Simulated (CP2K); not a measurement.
**Cd: 6 runs along one coordinate**

System: Cd (P6₃/mmc, 2 atoms in the cell).
Method: Kohn-Sham DFT of a periodic cell, PBEsol, GTH-PBE with UZH-TZVP basis, no spin polarisation (CP2K 2026.2).

The 6 runs differ only in the geometry, by an even scaling of the cell at fixed fractional positions. The structure derives from an entry of the Crystallography Open Database.

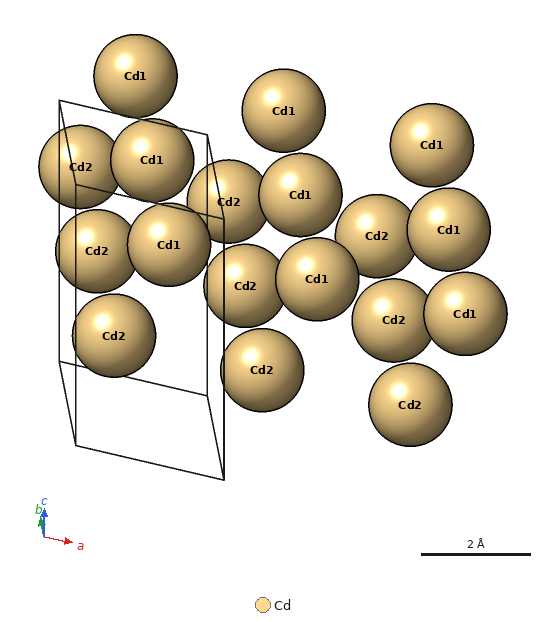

Figure 1. The structure of run 4 (spheres-only view of the cell of the calculation, repeated 3 × 3 × 1, seen at an oblique angle; atoms are numbered from 1 in the order of the input). An atom can appear more than once, as a periodic image.

**Input of run 4**
```
&GLOBAL
  PROJECT cd_eos
  RUN_TYPE ENERGY_FORCE
  PRINT_LEVEL LOW
&END GLOBAL
&FORCE_EVAL
  METHOD QS
  STRESS_TENSOR ANALYTICAL
  &DFT
    BASIS_SET_FILE_NAME BASIS_MOLOPT_UZH
    POTENTIAL_FILE_NAME POTENTIAL_UZH
    WFN_RESTART_FILE_NAME previous-RESTART.kp
    &MGRID
      CUTOFF 450
      REL_CUTOFF 60
      NGRIDS 5
    &END MGRID
    &QS
      METHOD GPW
      EPS_DEFAULT 1.0E-10
    &END QS
    &KPOINTS
      SCHEME MONKHORST-PACK 10 10 5
      GAMMA_CENTERED T
      SYMMETRY T
      SYMMETRY_BACKEND SPGLIB
    &END KPOINTS
    &SCF
      SCF_GUESS RESTART
      EPS_SCF 1.0E-6
      MAX_SCF 100
      ADDED_MOS 10
      CHOLESKY OFF
      EPS_EIGVAL 1.0E-7
      &DIAGONALIZATION ON
        ALGORITHM STANDARD
      &END DIAGONALIZATION
      &MIXING ON
        METHOD BROYDEN_MIXING
        ALPHA 0.4
        BETA 1.5
        NBUFFER 8
      &END MIXING
      &SMEAR ON
        METHOD FERMI_DIRAC
        ELECTRONIC_TEMPERATURE [K] 580.226
      &END SMEAR
    &END SCF
    &XC
      &XC_FUNCTIONAL
        &GGA_X_PBE_SOL
        &END GGA_X_PBE_SOL
        &GGA_C_PBE_SOL
        &END GGA_C_PBE_SOL
      &END XC_FUNCTIONAL
    &END XC
    &PRINT
      &KPOINTS ON
      &END KPOINTS
      &MULLIKEN ON
      &END MULLIKEN
      &MO ON
        ENERGIES T
        OCCUPATION_NUMBERS T
        &EACH
          QS_SCF 0
        &END EACH
        ADD_LAST NUMERIC
      &END MO
    &END PRINT
  &END DFT
  &SUBSYS
    &CELL
      ABC 2.9985981908 2.9985981908 5.6548540644
      ALPHA_BETA_GAMMA 90.0000000000 90.0000000000 119.9999999998
      PERIODIC XYZ
    &END CELL
    &COORD
      Cd  1.4992990955 0.8656207362 4.2411405483
      Cd  -0.0000000001 1.7312414728 1.4137135161
    &END COORD
    &KIND Cd
      BASIS_SET TZVP-MOLOPT-PBE-GTH-q12
      POTENTIAL GTH-PBE-q12
    &END KIND
    &PRINT
      &ATOMIC_COORDINATES ON
      &END ATOMIC_COORDINATES
      &CELL ON
      &END CELL
    &END PRINT
  &END SUBSYS
  &PRINT
    &FORCES ON
    &END FORCES
    &STRESS_TENSOR ON
    &END STRESS_TENSOR
  &END PRINT
&END FORCE_EVAL
```

Command:
```bash
OMP_NUM_THREADS=1 cp2k.psmp -i cd_eos.inp -o cd_eos.out
```

Lattice vectors (Å) and fractional positions of run 4:
```
   2.998598    0.000000    0.000000
  -1.499299    2.596862    0.000000
   0.000000    0.000000    5.654854
Cd  0.666667  0.333333  0.750000
Cd  0.333333  0.666667  0.250000
```

Run 3 has the same physical settings and fractional positions; its lattice vectors (Å) are:
```
   2.958877    0.000000    0.000000
  -1.479438    2.562463    0.000000
   0.000000    0.000000    5.579947
```

**Results, with one run withheld**

```tsv
run	volume per atom (Å³)	free energy per atom, from the lowest run given (meV)	pressure (GPa)
1	20.290	6.49	3.24
2	20.722	0.00	1.62
3	21.154	?	?
4	22.017	3.11	−2.12
5	22.449	10.10	−3.05
6	22.880	19.45	−3.87
```

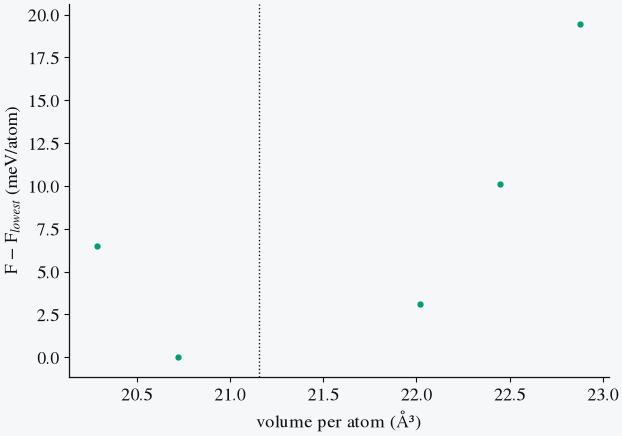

Figure 2. Free energy per atom of the runs given; the dotted line marks run 3.

Estimate the energy of run 3 from the others.

A cubic polynomial in V^(−2/3) (the Birch–Murnaghan form), fitted to the 5 runs given, misses them by at most 0.01 meV per atom. With x = V^(−2/3) − 0.12880 Å⁻², it reads F = −0.86107 − 1842.5 x + 5.3858e+05 x² + 3.7918e+06 x³ (meV per atom). At run 3 it gives −2.38 meV per atom, and the run itself gives −2.41. The slope of the fit gives a pressure −dF/dV of 0.19 GPa there, and the run prints 0.20 GPa. The fit has its minimum at 21.217 Å³ per atom, where V d²F/dV² gives 63.7 GPa. Cell shape and fractional positions are held, so this is the stiffness under even scaling; the relaxed bulk modulus wasn't computed.

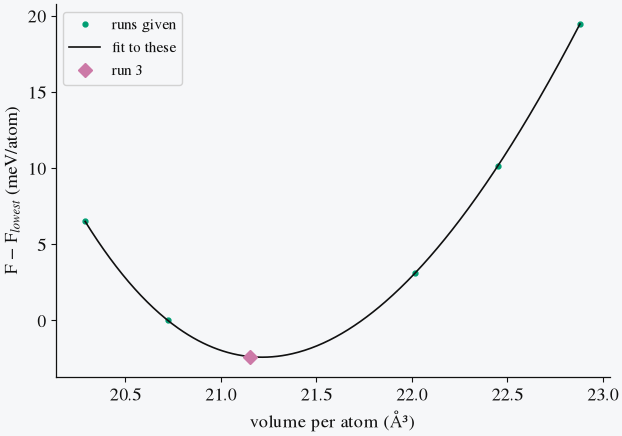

Figure 3. The fit and the withheld run.

**Some lines of the output (run 3)**
```
[...]
 CELL| Volume [angstrom^3]:                                            42.307220
 CELL_REF| Volume [angstrom^3]:                                        42.307220
                        Smear method:                                FERMI_DIRAC
  Step     Update method      Time    Convergence         Total energy    Change
  Fermi energy:                                                 0.27462725429289
  Total energy:                                               -91.97432104836535
  Total energy (extrapolated to T->0):                        -91.97427763592070
 MO| E(Fermi):            0.274627 a.u.          7.472988 eV
 MO| Band gap:            0.169742 a.u.          4.618921 eV
 MO| Band gap:            0.258375 a.u.          7.030752 eV
```

Time and hardware: 6 timed runs behind this (PBEsol single point; inputs of 2 atoms) needed 37 to 46 s of wall time each (median 40 s), on one thread of Arm Neoverse V2. The hosts were shared with other jobs.
